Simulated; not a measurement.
System: Ta₂O₅, space group P2/m (No. 10), 7 atoms in the cell; unstrained, a = 3.84 Å, b = 3.86 Å, c = 6.78 Å, α = 90.00°, β = 105.57°, γ = 90.00°. The cell is strained along z by the value listed, with the other lengths fixed. The atoms are relaxed in each cell. Method: PBE, built-in PAW, no spin polarisation, no spin-orbit coupling, 5×5×3 k mesh, 420 eV cutoff, Fermi-Dirac smearing of 0.05 eV.

At 0 % the direct gap is 2.94 eV (Γ).

Question: How does this gap move from −2 % to +4 %?

Answer: Γ rises by 0.26 eV.

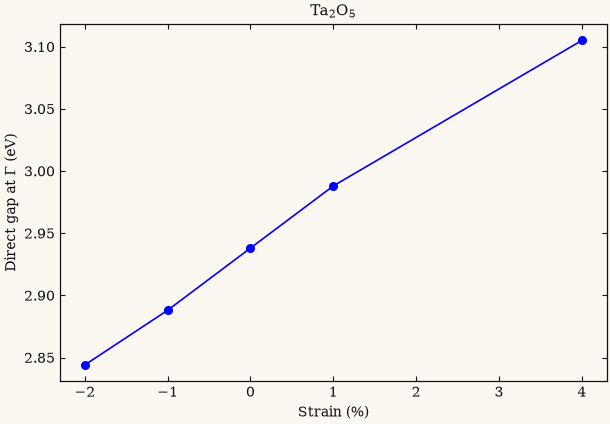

Direct gap at Γ.

| strain | Γ (eV) | gap on the mesh (eV) |
| --- | --- | --- |
| −2 % | 2.84 | 2.37 |
| −1 % | 2.89 | 2.38 |
| 0 % | 2.94 | 2.41 |
| +1 % | 2.99 | 2.43 |
| +4 % | 3.10 | 2.41 |

The smallest gap over all k points computed is 2.37, 2.38, 2.41, 2.43 and 2.41 eV in turn; it lies up to 0.69 eV under the lowest value plotted. Spin-orbit coupling is left out, which matters for Ta. LDA, GGA and most meta-GGA functionals understate gaps. The cell comes from a database of computed structures, and whether it is the stable form of this composition wasn't checked. A mesh with an odd division misses points of the zone boundary, where a smaller gap can lie.

Run times: 5 timed runs behind this (PBE relaxation; inputs of 7 atoms) took 5.1 to 8 s of wall time each (median 7 s), on 4 threads of Arm Neoverse V1 or Arm Neoverse V2. Launch command: `dft run input.yaml --threads 4 --pin off --max-ram 11264MiB --backend cpu --events-out ev --progress --plain --runs-dir out`. The hosts were shared, so the times are rough. The program was a development build.
